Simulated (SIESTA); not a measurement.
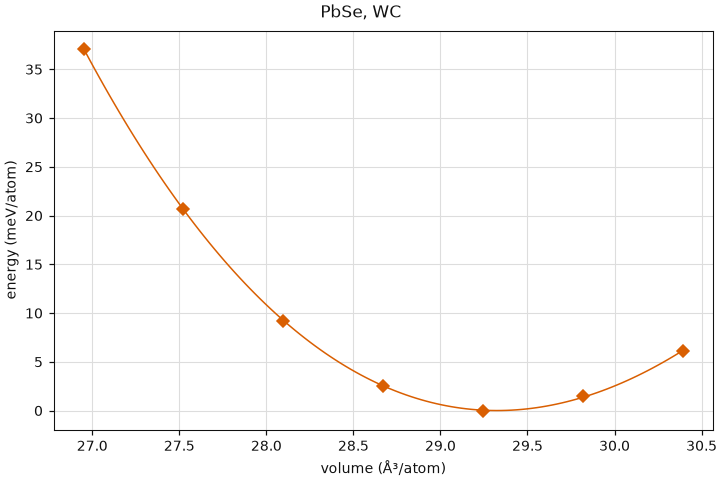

The figure shows the energy against volume for PbSe, space group Fm-3m (No. 225).

Starting cell:
```
CELL_PARAMETERS angstrom
0.00000 3.06065 3.06065
3.06065 0.00000 3.06065
3.06065 3.06065 0.00000
ATOMIC_POSITIONS crystal
Pb 0.00000 0.00000 0.00000
Se 0.50000 0.50000 0.50000
```

How it was computed, with SIESTA 5.4.2: DFT in numerical atomic orbitals with pseudopotentials, no spin polarisation; energies at scaled volumes of the given cell, shape and fractions fixed, counted from the fit's minimum, third-order Birch-Murnaghan fit. Level: WC.

```
         setting                          value
          k mesh                          8×8×8
     occupations                    Fermi–Dirac
  smearing width                        0.05 eV
      potentials     PseudoDojo 0.4 standard NC
program settings  basis DZP, mesh cutoff 500 Ry
```

This calculation gives: equilibrium volume 29.32 Å³/atom and bulk modulus 53.8 GPa.

Now the level changes from WC to LDA. How do these quantities change?

The equilibrium volume falls from 29.32 to 28.49 Å³/atom (−2.8 %) and the bulk modulus rises from 53.8 to 55.5 GPa (+3.2 %).

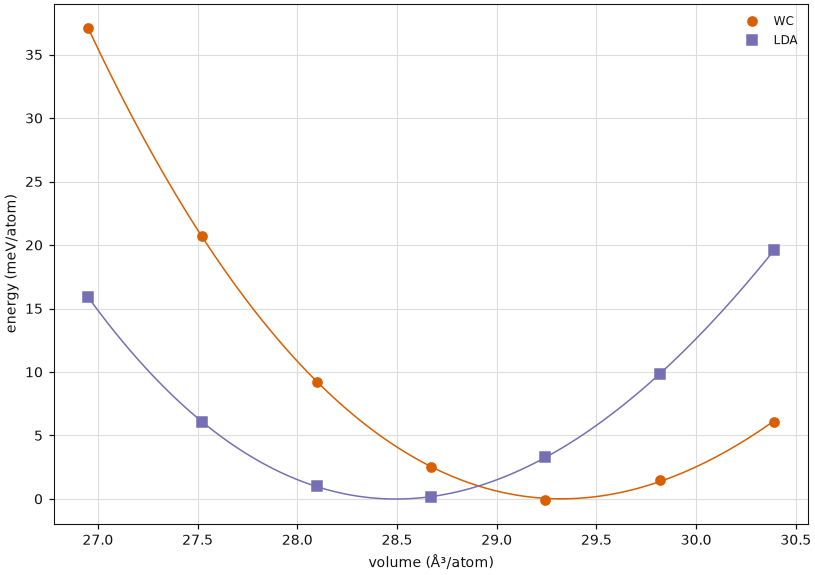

The two results together.

For both, limits of the calculation: spin-orbit coupling left out, heavy elements.

V0 and the bulk modulus come from third-order Birch–Murnaghan fits.

Wall-clock times with 2 atoms in the input: LDA single point (7 runs), 30 to 33 s each; WC single point (7 runs), 32 to 34 s each; LDA equation of state, 3.7 min; WC equation of state, 3.8 min. They ran on one thread of Arm Neoverse V1. The times give a sense of scale, and aren't a controlled comparison. The hosts were shared, so the times are rough.
